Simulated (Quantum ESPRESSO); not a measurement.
## A series of single points on SnS

System: SnS (8 atoms in the cell).
Method: Kohn-Sham DFT of a periodic cell, PBEsol, GBRV 1.5 PBEsol, no spin polarisation (Quantum ESPRESSO 7.5).

The 7 runs differ only in the geometry, by an even scaling of the cell at fixed fractional positions. The structure derives from an entry of the Crystallography Open Database.

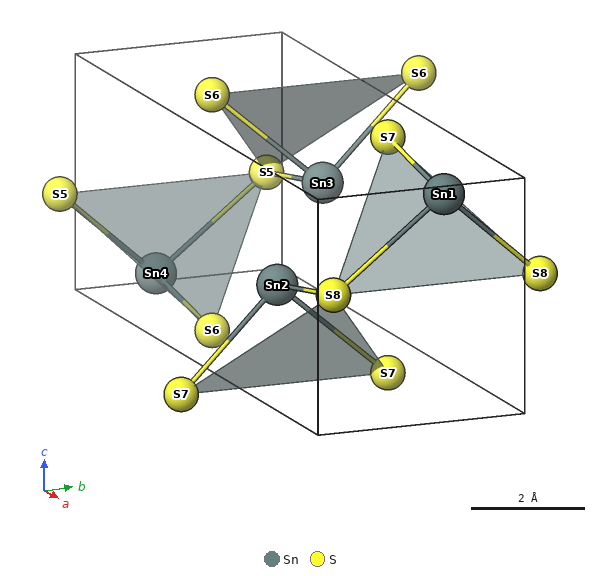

Figure 1. The structure of run 4 (polyhedral view of the cell of the calculation, seen slightly off an axis; polyhedra are completed across the faces of the cell; atoms are numbered from 1 in the order of the input). An atom can appear more than once, as a periodic image.

### Input of run 4
```
&CONTROL
  calculation = 'scf'
  prefix = 'pwscf'
  outdir = './tmp'
  pseudo_dir = './pseudo'
  tstress = .true.
  disk_io = 'nowf'
/
&SYSTEM
  ibrav = 0
  nat = 8
  ntyp = 2
  ecutwfc = 68
  ecutrho = 544
  nbnd = 52
  occupations = 'smearing'
  smearing = 'fd'
  degauss = 0.00367493
/
&ELECTRONS
  conv_thr = 1.6d-09
  electron_maxstep = 120
  mixing_beta = 0.5
/
ATOMIC_SPECIES
Sn   118.7100 sn_pbesol_v1.4.uspp.F.UPF
S     32.0600 s_pbesol_v1.4.uspp.F.UPF
CELL_PARAMETERS angstrom
  11.2000000000    0.0000000000    0.0000000000
   0.0000000000    3.9870000000    0.0000000000
   0.0000000000    0.0000000000    4.3340000000
ATOMIC_POSITIONS crystal
Sn     0.8806000000    0.7500000000    0.8802000000
Sn     0.6194000000    0.2500000000    0.3802000000
Sn     0.3806000000    0.7500000000    0.6198000000
Sn     0.1194000000    0.2500000000    0.1198000000
S      0.1492000000    0.7500000000    0.5207000000
S      0.3508000000    0.2500000000    0.0207000000
S      0.6492000000    0.7500000000    0.9793000000
S      0.8508000000    0.2500000000    0.4793000000
K_POINTS automatic
2 4 3 0 0 0
```

Command:
```bash
OMP_NUM_THREADS=1 mpirun -n 2 pw.x -in pw.in > pw.out
```

Run 6 differs from it as follows:
```diff
-  11.2000000000    0.0000000000    0.0000000000
-   0.0000000000    3.9870000000    0.0000000000
-   0.0000000000    0.0000000000    4.3340000000
+  11.3473853228    0.0000000000    0.0000000000
+   0.0000000000    4.0394665430    0.0000000000
+   0.0000000000    0.0000000000    4.3910328562
```

### Results, with one run withheld

| run | volume per atom (Å³) | free energy per atom, from the lowest run given (meV) | pressure (GPa) | gap on the mesh (eV) |
| --- | --- | --- | --- | --- |
| 1 | 22.740 | 10.30 | 3.07 | 0.80 |
| 2 | 23.224 | 2.98 | 1.56 | 0.86 |
| 3 | 23.708 | 0.00 | 0.21 | 0.92 |
| 4 | 24.192 | 0.90 | −1.01 | 0.97 |
| 5 | 24.675 | 5.29 | −2.10 | 1.02 |
| 6 | 25.159 | ? | ? | ? |
| 7 | 25.643 | 23.14 | −3.96 | 1.10 |

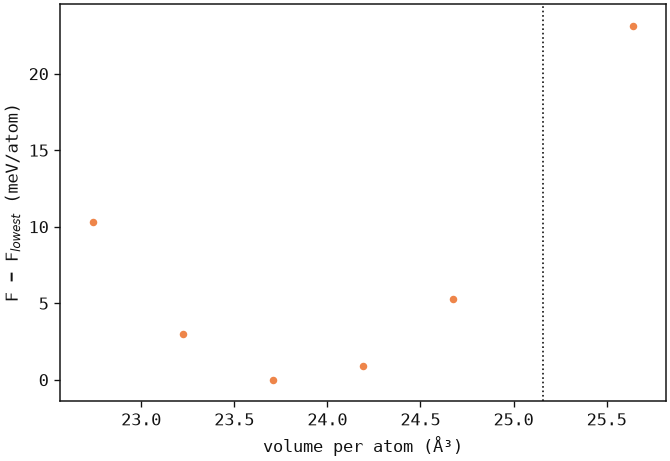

Figure 2. Free energy per atom of the runs given; the dotted line marks run 6.

What should run 6 give?

A cubic polynomial in V^(−2/3) (the Birch–Murnaghan form), fitted to the 6 runs given, misses them by under 0.01 meV per atom. With x = V^(−2/3) − 0.12019 Å⁻², it reads F = 0.10367 − 801.77 x + 7.0523e+05 x² + 1.0214e+06 x³ (meV per atom). At run 6 it gives 12.81 meV per atom, and the run itself gives 12.82. The slope of the fit gives a pressure −dF/dV of −2.97 GPa there, and the run prints −3.08 GPa. The two needn't agree exactly: the fit is approximate, and the printed stress carries an error of its own. The fit has its minimum at 23.830 Å³ per atom, where V d²F/dV² gives 61.6 GPa. Cell shape and fractional positions are held, so this is the stiffness under even scaling; the relaxed bulk modulus wasn't computed and can be far lower in a crystal of layers, chains or molecules like this one. The gap on the mesh goes, without turning, from 0.80 eV in run 1 to 1.10 eV in run 7; run 6 has 1.06 eV. These are gaps of this functional on this mesh, which can miss the band edges; they aren't the measured gap.

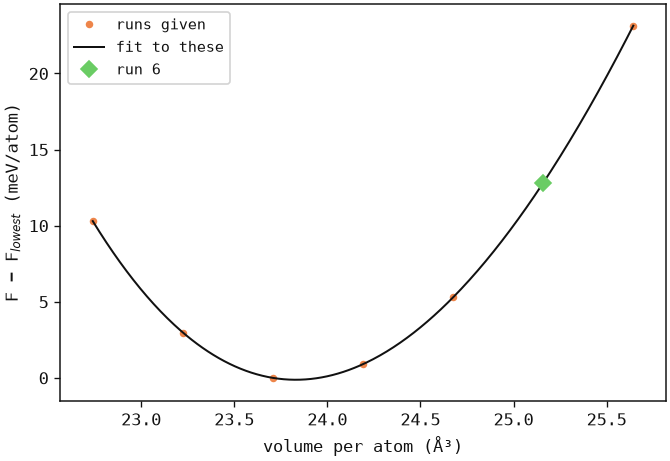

Figure 3. The fit and the withheld run.

### Some lines of the output (run 6)
```
[...]
     total energy              =    -731.95902348 Ry
     total energy              =    -731.99687911 Ry
     total energy              =    -732.00019019 Ry
     total energy              =    -732.00094575 Ry
     total energy              =    -732.00106826 Ry
     total energy              =    -732.00108601 Ry
     total energy              =    -732.00108978 Ry
     total energy              =    -732.00108994 Ry
     total energy              =    -732.00109001 Ry
     the Fermi energy is     8.0031 ev
!    total energy              =    -732.00109001 Ry
     The total energy is F=E-TS. E is the sum of the following terms:
     Computing stress (Cartesian axis) and pressure
          total   stress  (Ry/bohr**3)                   (kbar)     P=      -30.82
```

Notes: Points of doubt noted for this run: coarse mesh.

Time and hardware: 7 timed runs behind this (PBEsol single point; inputs of 8 atoms) took 3.9 to 4.6 min of wall time each (median 4.1 min), on 2 MPI ranks of Arm Neoverse N1. The hosts were shared, so the times are rough.
